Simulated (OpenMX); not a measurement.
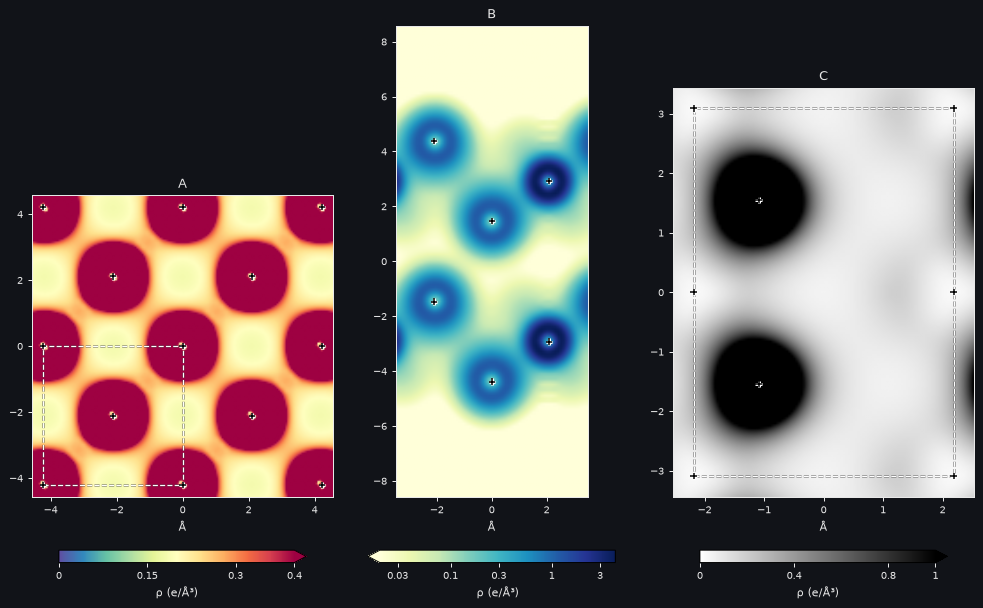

The valence electron density of 3 systems, each on a plane through atoms (crosses mark nuclei in the plane).

Computed with Kohn-Sham DFT of a periodic cell, PBE, OpenMX 2013 PBE set in OpenMX 3.8.5.

System 1: ZrS$_{2}$ (slab), the (110) plane of the calculation cell, a cut from vacuum to vacuum. Not relaxed (largest force 0.6 eV/Å).

```yaml
crystal:
  lattice:
    - [3.63000, 0.00000, 0.00000]
    - [-1.81500, 3.14367, 0.00000]
    - [0.00000, 0.00000, 23.76564]
  atoms:
    - { symbol: S, position: [0.66667, 0.33333, 0.31558] }
    - { symbol: Zr, position: [0.00000, 0.00000, 0.37692] }
    - { symbol: S, position: [0.33333, 0.66667, 0.43826] }
    - { symbol: S, position: [0.66667, 0.33333, 0.56174] }
    - { symbol: Zr, position: [0.00000, 0.00000, 0.62308] }
    - { symbol: S, position: [0.33333, 0.66667, 0.68442] }
```

System 2: Ta, the (100) plane of the conventional cell. Space group Fm-3m.

System 3: AlN, the (101) plane of the conventional cell. Space group F-43m; a cell that goes back to a database of computed crystals (as listed there, or changed since), not necessarily the ambient phase; computed pressure about 4 GPa in this cell.

### Which map belongs to which system?

Panel A is system 2, Ta: the plane holds Ta. Ta–Ta (2.98 Å): ρ at the midpoint is about 0.28 e/Å³. Panel B is system 1, ZrS$_{2}$: the plane holds S and Zr. Zr–S (2.55 Å): ρ is about 0.41 e/Å³ halfway. Panel C is system 3, AlN: the plane holds Al and N. Al–N (1.89 Å): ρ at the midpoint is about 0.64 e/Å³.

Wall times: PBE band structure (2 atoms), 82 s; PBE single point (2 runs), 72 s to 4 min each. They ran on one thread of Arm Neoverse V1 or Intel Xeon 6975P-C (Granite Rapids). Launch command of the longest: `openmx ZrS2.dat -nt 1 > ZrS2.std`. This isn't a like-for-like benchmark. The hosts were shared with other jobs.
